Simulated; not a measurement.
# Two runs on Ta3Sn

System: Ta3Sn (8 atoms in the cell).
Method of run 1: DFT, PBEsol, plane waves, PAW, no spin polarisation.

The structure derives from an entry of the Crystallography Open Database. Text and figures count atoms from 1; the logs count them from 0 in places.

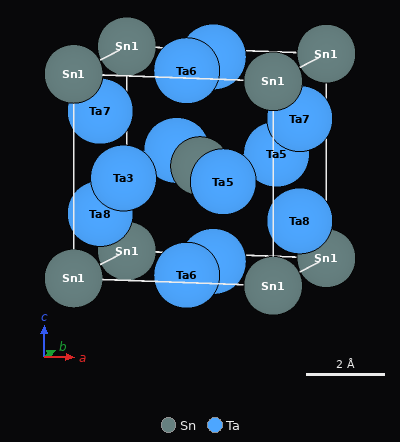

Figure 1. The input geometry (spheres-only view of the cell of the calculation, seen slightly off an axis; atoms are numbered from 1 in the order of the input).

## Input file, run 1
```yaml
crystal:
  lattice:
    - [5.308161, 0.0, 0.0]
    - [0.0, 5.308161, 0.0]
    - [0.0, 0.0, 5.308161]
  atoms:
    - { symbol: Sn, position: [0.0, 0.0, 0.0] }
    - { symbol: Sn, position: [0.5, 0.5, 0.5] }
    - { symbol: Ta, position: [0.25, 0.0, 0.5] }
    - { symbol: Ta, position: [0.5, 0.75, 0.0] }
    - { symbol: Ta, position: [0.75, 0.0, 0.5] }
    - { symbol: Ta, position: [0.5, 0.25, 0.0] }
    - { symbol: Ta, position: [0.0, 0.5, 0.75] }
    - { symbol: Ta, position: [0.0, 0.5, 0.25] }
  symmetry: { tolerance: 0.0003 }
kpoints:
  mp_grid: { grid: [4, 4, 4], shift: [0, 0, 0] }
magnetization:
  spin_polarized: false
scf:
  occupations: { method: methfessel_paxton, width: 0.2703 }
hamiltonian:
  pseudopotentials: { kind: paw }
  xc: pbesol
basis:
  ecutwfc: 420
output:
  forces: true
  stress: true
  eigenvalues: true
```

Launched with:
```bash
dft run input.yaml --threads 1 --pin off --max-ram 2560MiB --backend cpu --events-out ev --progress --plain --runs-dir out
```

Hardware: 1 thread of Arm Neoverse V1, 24 GiB of memory available, shared host.

## Output, shortened to warnings, some set-up lines, iterations and results (run 1)
```
Basis set: ecut = 420 eV, 2945 PW (Γ), exchange–correlation on 72×72×72 points (8 copies of the dense FFT grid, shifted against one another)
Symmetry: 48 space group operations
k-points: 10 of 64
Initial density: superposition of atomic densities (neutral atoms: chi_scale 0, normalization atom), corrected by the library's trained network
[...]
SCF iter   1: F=—  HF=-70739.206759 eV  |F-HF|=—  |Δ(HF+E_count)|=         —  Δρ=6.61e-3  dr2=7.05e-2  ethr=1.77e-3  ⟨swp⟩=5.3  Hψ=2375  notcnv=0
SCF iter   2: F=—  HF=-70739.188964 eV  |F-HF|=—  |Δ(HF+E_count)|=   1.78e-2  S|Δr|=    0.00e0  Δρ=3.76e-3  dr2=2.45e-2  ethr=6.65e-5  ⟨swp⟩=1.2  Hψ=744  notcnv=0
SCF iter   3: F=—  HF=-70739.179863 eV  |F-HF|=—  |Δ(HF+E_count)|=   9.10e-3  S|Δr|=    0.00e0  Δρ=4.16e-4  dr2=2.46e-4  ethr=2.31e-5  ⟨swp⟩=2.1  Hψ=827  notcnv=0
SCF iter   4: F=—  HF=-70739.179818 eV  |F-HF|=—  |Δ(HF+E_count)|=   4.53e-5  S|Δr|=    0.00e0  Δρ=1.52e-4  dr2=2.52e-5  ethr=2.32e-7  ⟨swp⟩=2.1  Hψ=1078  notcnv=0
SCF iter   5: F=—  HF=-70739.179920 eV  |F-HF|=—  |Δ(HF+E_count)|=   1.02e-4  S|Δr|=    0.00e0  Δρ=1.90e-5  dr2=8.00e-7  ethr=2.38e-8  ⟨swp⟩=2.4  Hψ=831  notcnv=0
SCF iter   6: F=-70739.179920 eV  HF=-70739.179920 eV  |F-HF|=1.27e-8  |Δ(HF+E_count)|=   2.33e-7  S|Δr|=    0.00e0  Δρ=4.12e-6  dr2=2.45e-8  ethr=9.43e-11  ⟨swp⟩=10.6  …
SCF 1 converged in 6 iterations: F = -70739.179920 eV  dr2 = 2.45e-8
SCF converged after 6 iterations
Stability not checked: this state was not tested for a lower state beside it, because cold or Methfessel-Paxton smearing, or corrected tetrahedra, fill the levels in a way that the test cannot read (fill_not_monotonic; see scf.lower_state_search)
Free energy (F): -70739.179920 eV
Harris-Foulkes:  -70739.179920 eV  (|F-HF|=1.27e-8)
Internal energy: -70739.135509 eV  (E = F + TS)
E sigma→0 (E₀):  -70739.168817 eV
Entropy (-TS):   -0.044411 eV (-5.551 meV/atom)
Fermi energy:    17.592134 eV
--- Per-component energies (eV) ---
  E_band       = -696.383978
  E_kinetic    = 2575.255957
  E_local      = -4597.973696  (includes V_loc(G=0)·N_el)
  E_nonlocal   = 44.282083
  E_hartree    = 2056.992955
  E_xc         = -2059.912180
  E_vxc        = -1417.058377  (∫ρ·V_xc dr)
  E_paw        = -57774.237197  (= ΣΔE_a)
  E_vpaw       = -1414.882142  (= ΣTr[D̂ρ^β])
  E_aug_tail   = 0.000882  (compensation charges beyond the density's cutoff)
  E_ewald      = -10985.395872
  E_core_change = 1.851558  (= ΣΔE_core)
  E_smearing   = -0.044411  (= −TS)
  E_closure    = -0.000000  (closes the sum)
  Σ components = -70739.179920   (vs F -70739.179920, Δ=0.00e0)
--- Forces (eV/Å), atoms counted from 1 ---
  atom   1  Sn     0.00000000    -0.00000000    -0.00000000
  atom   2  Sn     0.00000000    -0.00000000    -0.00000000
  atom   3  Ta     0.00000000    -0.00000000     0.00000000
  atom   4  Ta     0.00000000     0.00000000     0.00000000
  atom   5  Ta     0.00000000     0.00000000     0.00000000
  atom   6  Ta    -0.00000000     0.00000000     0.00000000
  atom   7  Ta    -0.00000000     0.00000000    -0.00000000
  atom   8  Ta     0.00000000     0.00000000    -0.00000000
  max |Σ_I F_I| component: 3.47e-18 eV/Å
--- Stress (GPa, compression-positive) ---
       -5.139051       0.000000       0.000000
        0.000000      -5.139051       0.000000
        0.000000       0.000000      -5.139051
  P = ⅓ Tr σ = -5.1391 GPa (-51.391 kbar)
```

The input of run 2 differs as follows (lines with − go, lines with + come):
```diff
-  xc: pbesol
+  xc: pbe
```

What does this change do to the results?

The total energies belong to different methods, so their difference says nothing on which is more stable or more accurate. The pressure goes from −5.14 to 1.09 GPa. The functional changes from PBEsol to PBE. Along LDA, PBEsol, PBE and RPBE the binding weakens and the preferred volume grows, so the same cell is under more pressure with the later ones. The number of SCF iterations is the same.

## Output, shortened to warnings, some set-up lines, iterations and results (run 2)
```
Basis set: ecut = 420 eV, 2945 PW (Γ), exchange–correlation on 72×72×72 points (8 copies of the dense FFT grid, shifted against one another)
Symmetry: 48 space group operations
k-points: 10 of 64
Initial density: superposition of atomic densities (neutral atoms: chi_scale 0, normalization atom), corrected by the library's trained network
[...]
SCF iter   1: F=—  HF=-71642.273411 eV  |F-HF|=—  |Δ(HF+E_count)|=         —  Δρ=6.13e-3  dr2=6.56e-2  ethr=1.77e-3  ⟨swp⟩=5.3  Hψ=2375  notcnv=0
SCF iter   2: F=—  HF=-71642.259379 eV  |F-HF|=—  |Δ(HF+E_count)|=   1.40e-2  S|Δr|=    0.00e0  Δρ=3.67e-3  dr2=2.43e-2  ethr=6.19e-5  ⟨swp⟩=1.2  Hψ=744  notcnv=0
SCF iter   3: F=—  HF=-71642.250986 eV  |F-HF|=—  |Δ(HF+E_count)|=   8.39e-3  S|Δr|=    0.00e0  Δρ=3.93e-4  dr2=1.62e-4  ethr=2.29e-5  ⟨swp⟩=2.1  Hψ=808  notcnv=0
SCF iter   4: F=—  HF=-71642.250984 eV  |F-HF|=—  |Δ(HF+E_count)|=   1.62e-6  S|Δr|=    0.00e0  Δρ=8.64e-5  dr2=1.31e-5  ethr=1.53e-7  ⟨swp⟩=2.1  Hψ=1094  notcnv=0
SCF iter   5: F=—  HF=-71642.251077 eV  |F-HF|=—  |Δ(HF+E_count)|=   9.22e-5  S|Δr|=    0.00e0  Δρ=1.83e-5  dr2=5.52e-7  ethr=1.24e-8  ⟨swp⟩=2.0  Hψ=888  notcnv=0
SCF iter   6: F=-71642.251076 eV  HF=-71642.251076 eV  |F-HF|=5.25e-8  |Δ(HF+E_count)|=   2.68e-7  S|Δr|=    0.00e0  Δρ=6.65e-6  dr2=7.54e-8  ethr=9.43e-11  ⟨swp⟩=10.6  …
SCF 1 converged in 6 iterations: F = -71642.251076 eV  dr2 = 7.54e-8
SCF converged after 6 iterations
Stability not checked: this state was not tested for a lower state beside it, because cold or Methfessel-Paxton smearing, or corrected tetrahedra, fill the levels in a way that the test cannot read (fill_not_monotonic; see scf.lower_state_search)
Free energy (F): -71642.251076 eV
Harris-Foulkes:  -71642.251076 eV  (|F-HF|=5.25e-8)
Internal energy: -71642.207357 eV  (E = F + TS)
E sigma→0 (E₀):  -71642.240147 eV
Entropy (-TS):   -0.043719 eV (-5.465 meV/atom)
Fermi energy:    17.765153 eV
--- Per-component energies (eV) ---
  E_band       = -681.554572
  E_kinetic    = 2575.584183
  E_local      = -4578.181953  (includes V_loc(G=0)·N_el)
  E_nonlocal   = 24.939179
  E_hartree    = 2058.960850
  E_xc         = -2076.040340
  E_vxc        = -1417.826032  (∫ρ·V_xc dr)
  E_paw        = -58662.074332  (= ΣΔE_a)
  E_vpaw       = -1404.003393  (= ΣTr[D̂ρ^β])
  E_aug_tail   = 0.000928  (compensation charges beyond the density's cutoff)
  E_ewald      = -10985.395872
  E_smearing   = -0.043719  (= −TS)
  E_closure    = 0.000000  (closes the sum)
  Σ components = -71642.251076   (vs F -71642.251076, Δ=0.00e0)
--- Forces (eV/Å), atoms counted from 1 ---
  atom   1  Sn    -0.00000000     0.00000000    -0.00000000
  atom   2  Sn    -0.00000000    -0.00000000     0.00000000
  atom   3  Ta    -0.00000000    -0.00000000     0.00000000
  atom   4  Ta     0.00000000    -0.00000000     0.00000000
  atom   5  Ta    -0.00000000     0.00000000     0.00000000
  atom   6  Ta    -0.00000000    -0.00000000     0.00000000
  atom   7  Ta     0.00000000     0.00000000     0.00000000
  atom   8  Ta     0.00000000     0.00000000     0.00000000
  max |Σ_I F_I| component: 5.20e-18 eV/Å
--- Stress (GPa, compression-positive) ---
        1.090049       0.000000       0.000000
        0.000000       1.090049       0.000000
        0.000000       0.000000       1.090049
  P = ⅓ Tr σ = 1.0900 GPa (10.900 kbar)
```

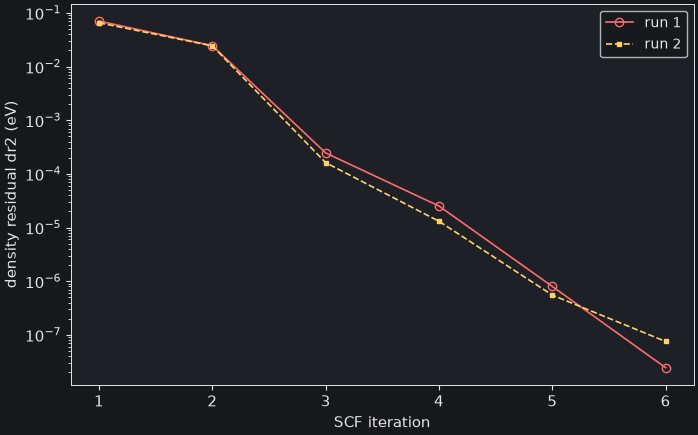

Figure 2. Convergence of the two runs: density residual dr2 against the SCF iteration. Run 1 takes 6 iterations in all, and run 2 takes 6.

## The two runs side by side

| quantity | run 1 | run 2 |
| --- | --- | --- |
| outcome | converged | converged |
| free energy per atom (eV) | −8842.3975 | −8955.2814 |
| energy per atom, smearing taken to zero (eV) | −8842.3961 | −8955.2800 |
| pressure (GPa) | −5.14 | 1.09 |
| largest force (eV/Å) | 0.000 | 0.000 |
| SCF iterations | 6 | 6 |
| irreducible k-points | 10 | 10 |
| plane waves at Γ | 2945 | 2945 |
| wall time (shared host) | 6.9 s | 6.1 s |

For both runs: Spin–orbit coupling is left out, which matters for Ta. For run 1: The cell is under a tension of 5.1 GPa at this level, so it is not at its volume of zero pressure.
